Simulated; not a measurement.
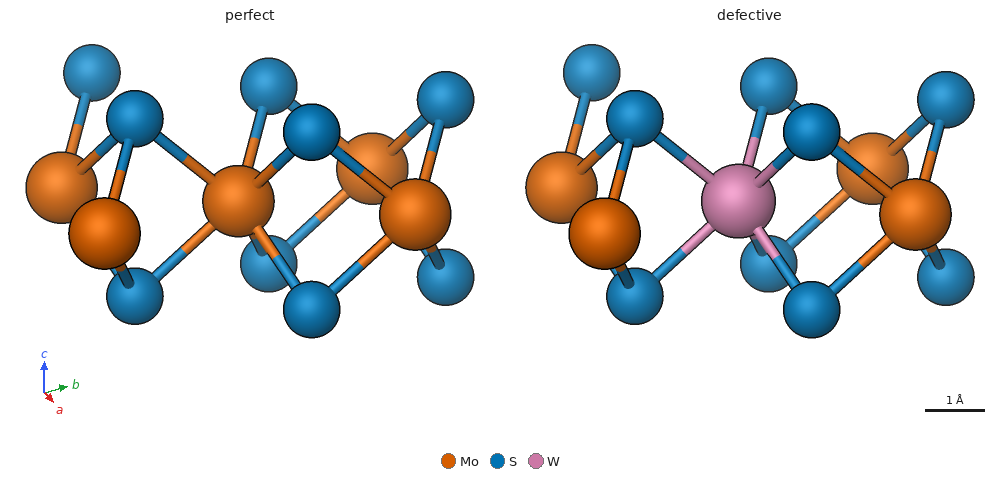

Left: perfect MoS2. Right: the same region with one point defect, after relaxing the atoms in a supercell of 36 sites. A ball-and-stick model of the atoms within 4.6 Å of one point, in a slice 5.0 Å thick across the line of sight, seen slightly off an axis.

Computed with an electronic-structure code, DFT PBE+D3(BJ), scalar-relativistic, plane waves, PAW. Settings: plane-wave cutoff 420 eV; k-point mesh 2 × 2 × 2; occupations gaussian; smearing width 0.01 eV; mesh shifted by (0.5, 0.5, 0.5); no spin polarisation. The cell is small and the k-mesh coarse, so the numbers are rough. The axes drawn are those of the host's conventional cell.

Which defect is it?

Answer. A molybdenum atom is replaced by tungsten.

The charge state of the cell is 0.

How does the lattice respond?

Answer. In the host the Mo atom has 6 S at 2.40 Å; the W atom ends with 6 S at 2.40 Å.

Run times: of two of the runs behind this (inputs of 36 atoms), the shorter took 5.1 s of wall time and the longer 85 s, on 4 threads of AMD EPYC 9R45 (Zen 5) or Intel Xeon Platinum 8223CL (Skylake/Cascade Lake). The machines were shared, so the times are rough. The program was a development build.
